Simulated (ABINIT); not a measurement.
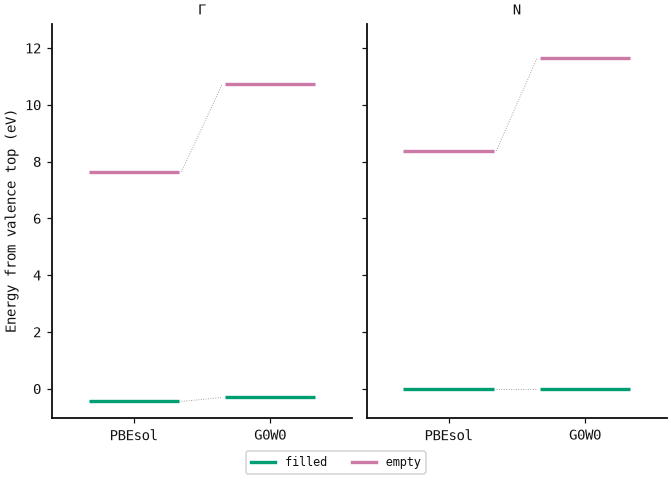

Levels at Γ and N in PBEsol and in G0W0, each set counted from its own valence top. Only the states that were corrected are drawn, so degenerate partners can be missing. In reduced coordinates of the cell that was run, N is (0, 0.5, 0).

System: CO$_{2}$, space group I-42d (No. 122), 6 atoms in the primitive cell, cell relaxed at zero pressure by an earlier run; a = 3.919 Å, c = 5.934 Å (tetragonal axes). Starting point: PBEsol, PseudoDojo NC SR PBEsol v0.4.1 standard, no spin polarisation, no spin-orbit coupling, 4×4×4 k mesh, 1143 eV cutoff, fixed occupations (ABINIT). Many-body step: G0W0 with cutoff of the screening (Ha) 9, bands in the sums 148, wave-function cutoff in the screening (Ha) 25, frequency treatment Godby-Needs plasmon pole and extrapolar completion of the band sums yes.

By how much does the gap open?

Answer. Over the k points that were corrected, the smallest gap goes from 7.64 eV in PBEsol (N to Γ) to 10.74 eV in G0W0 (N to Γ), a change of +3.10 eV (+41 %).

What are the quasiparticle weights at the band edges?

Answer. The quasiparticle weight (renormalisation factor) lies between 0.82 and 0.85 for the top filled and first empty levels.

Is the correction a rigid shift of the empty levels?

Answer. Counted from the valence top, the lowest empty level moves by +3.10 eV at Γ and +3.28 eV at N: a spread of 0.18 eV on a mean of 3.19 eV, so one scissor shift describes this level well. Only one empty level a point was corrected, so a higher one could drop under them. The top filled level also moves against the valence top, by +0.14 eV at Γ.

```csv
k point,PBEsol direct gap (eV),G0W0 direct gap (eV)
Γ,8.08,11.05
N,8.38,11.66
```

The k mesh is coarse (spacing up to 0.57 Å⁻¹), so the values aren't converged. Bands and screening cutoff are small, so the values aren't converged. The k mesh is coarse for a many-body step. The cell comes from a database of computed structures, and whether it is the stable form of this composition wasn't checked. Bands, cutoffs and mesh are finite, so these values aren't at the basis limit.

Time and hardware: a run of the ABINIT calculation behind this (6 atoms in its input) took 20 min of wall time on 4 MPI ranks of Intel Xeon 6975P-C (Granite Rapids). Launch command: `mpirun --bind-to none -np 4 abinit run.abi > log 2>&1`. The host was shared with other jobs, which can slow a run.
